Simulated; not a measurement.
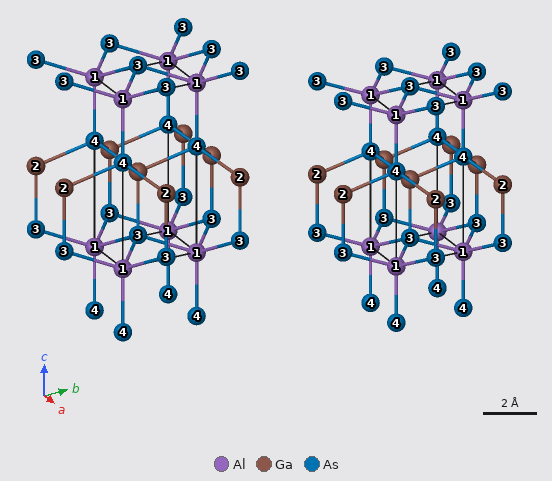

Two geometries of a crystal of AlGaAs2 (a generated structure, set up in P3m1) (coarse preliminary run), drawn at one scale. One is the start of a relaxation, the other its converged end. Style: ball-and-stick. Shown: the cell of the calculation, slightly off an axis.

Method: DFT r2SCAN, scalar-relativistic, plane waves, PAW. Set-up: plane-wave cutoff 500 eV; k-point mesh 6 × 6 × 4; occupations gaussian; smearing width 0.1 eV; no spin polarisation; cell and atoms relaxed; force threshold 0.05 eV/Å; at most 60 steps.

> Which of the two is the end point?

The left one is the relaxed one. Case: N → As on all its sites, cell and atoms relaxed. The largest move relative to the cell is that of As3, 0.063 Å along +c. By element the largest moves are As 0.063 Å, Ga 0.017 Å, Al 0.016 Å. The volume changes by +35.7 %, with a = b 3.632 → 3.997 Å (+10.0 %), c 5.885 → 6.594 Å (+12.0 %). Near-neighbour distances that change, for instance: Al1–As4 2.188 → 2.465 Å, Al1–As3 2.200 → 2.450 Å, Ga2–As4 2.233 → 2.458 Å, Ga2–As3 2.266 → 2.459 Å. Bond angles that change, for instance: Al1–As3–Ga2 107.6° → 109.6°, As3–Al1–As4 107.6° → 109.6°. The space group stays P3m1 (No. 156). After 4 accepted moves (5 points after the start) the energy has fallen by 2.570 eV per cell of the calculation. The largest force component goes from 1.1 to 0.05 eV/Å. Pressure: 43.76 GPa at the start and 0.09 GPa at the end. At 1 point the geometry stayed and the basis and grid were re-selected for the new cell (energy shift of 6.7 meV per cell of the calculation at most each time). The run took 40 s on 2 threads of Arm Neoverse V2, on a shared host, peak memory 0.54 GiB.
